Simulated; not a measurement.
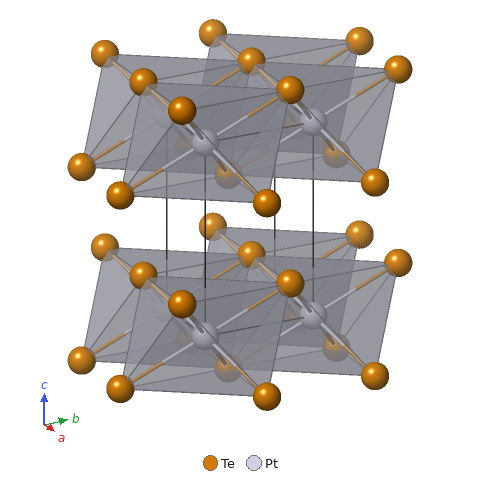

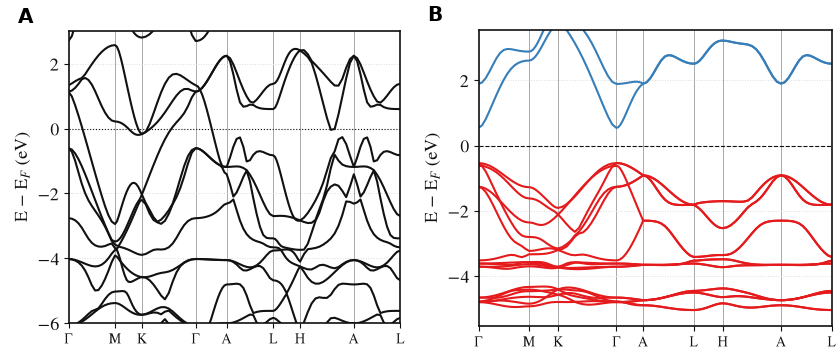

The first picture shows a structure, the second two computed band structures of different materials (energies from the Fermi level, put mid-gap where there is a gap). The structure was calculated with DFT, PBE, all-electron LAPW, scalar-relativistic, no spin polarisation.

Q: Which plot belongs to the structure shown?

A: A. The structure is Te2Pt, space group P-3m1, 3 atoms in the cell, and the calculation gives a metal. The other plot: B is AgI, space group P6_3mc, 4 atoms in the cell (LDA, gap 1.1 eV).

Time and hardware: of two timed runs behind this, the shorter took 96 s of wall time and the longer 4.5 min, on one thread of Arm Neoverse V1 or Arm Neoverse V2. Shared hosts; development build.
